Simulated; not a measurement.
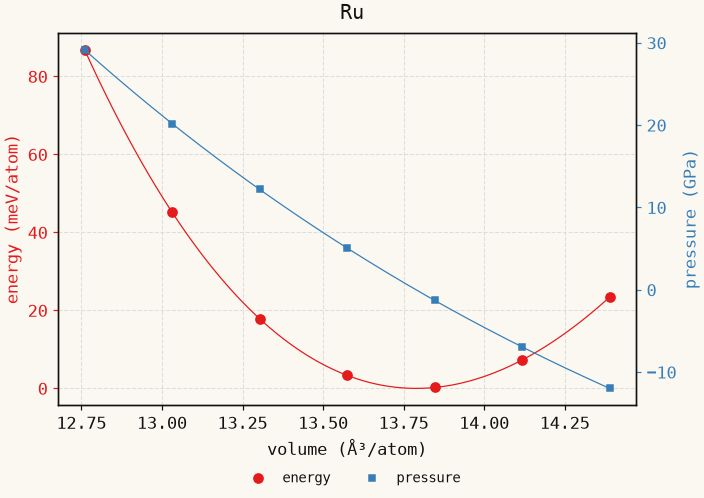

The figure shows the energy and pressure against volume for Ru, space group P6_3/mmc (No. 194).

Cell as given: a = 2.706 Å, b = 2.706 Å, c = 4.282 Å, α = 90.00°, β = 90.00°, γ = 120.00°; 2 atoms.

Method: plane-wave DFT, no spin polarisation; energies at scaled volumes of the given cell, shape and fractions fixed, counted from the fit's minimum, third-order Birch-Murnaghan fit. Level: PBE.

k mesh 11×11×6; occupations Fermi–Dirac; smearing width 0.05 eV; potentials PseudoDojo stringent; wave cutoff 1143 eV; density cutoff 4572 eV.

What equilibrium volume and bulk modulus follow from the curve?

A third-order Birch–Murnaghan fit gives V0 = 13.79 Å³/atom, B0 = 312 GPa and B′ = 4.8.

Read off the course of the pressure.

It falls from 29.14 GPa at volume 12.76 Å³/atom to −11.98 GPa at 14.39 Å³/atom, and changes sign near 13.79 Å³/atom.

Limits of the calculation: the atomic fractions, and in a volume scan the shape, are frozen while scaling, which makes layered, chain and framework solids too stiff.

Time and hardware: the PBE equation of state behind this (2 atoms in its input) took 24 s of wall time on 2 threads of Arm Neoverse V2. The host was shared with other jobs. The program was a development build.
